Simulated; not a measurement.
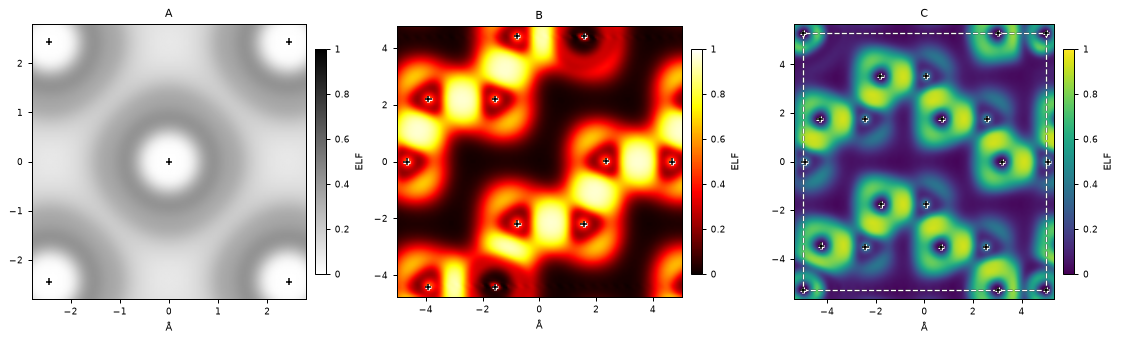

The ELF of 3 systems, each on a plane through atoms (crosses mark nuclei in the plane).

Level of theory: DFT LDA, scalar-relativistic, plane waves, PAW.

System 1: TiSi15C16 (cell charge −1, with a compensating background) (cell with a defect), the (110) plane of the calculation cell. Spin-polarised.

System 2: Pb, the (100) plane of the conventional cell. Space group Fm-3m; a structure from a database of computed crystals, not necessarily the ambient phase.

```
Pb
1.0
     4.88228    0.00000    0.00000
     0.00000    4.88228    0.00000
     0.00000    0.00000    4.88228
Pb
4
Direct
  0.00000 0.00000 0.00000
  0.50000 0.50000 0.00000
  0.50000 0.00000 0.50000
  0.00000 0.50000 0.50000
```

System 3: GaSi31 (cell with a defect), the (11̄0) plane of the calculation cell. The program warned that a starting moment wasn't kept; spin-polarised, but the moments vanished.

Which map belongs to which system?

Panel A is system 2, Pb: the plane holds Pb. Pb–Pb (3.45 Å): the ELF is about 0.20 at the midpoint; no shared electron pair shows on this line. Panel B is system 3, GaSi31: the plane holds Ga and Si. Si–Si (2.33 Å): the ELF peaks at about 0.95 between the atoms. Panel C is system 1, TiSi15C16: the plane holds Ti, Si and C. Si–C (1.85 Å): the ELF peaks at about 0.95 between the atoms.

Wall time of the runs: LDA cell relaxation, 4.2 s on 8 threads; LDA relaxation (2 runs, 32 atoms), 2 to 9.8 min each on 4 threads. They ran on AMD EPYC (Zen 3) or Intel Xeon at 2.5 GHz (Skylake/Cascade Lake). The times give a sense of scale, and aren't a controlled comparison. The hosts were shared with other jobs. The program was a development build.
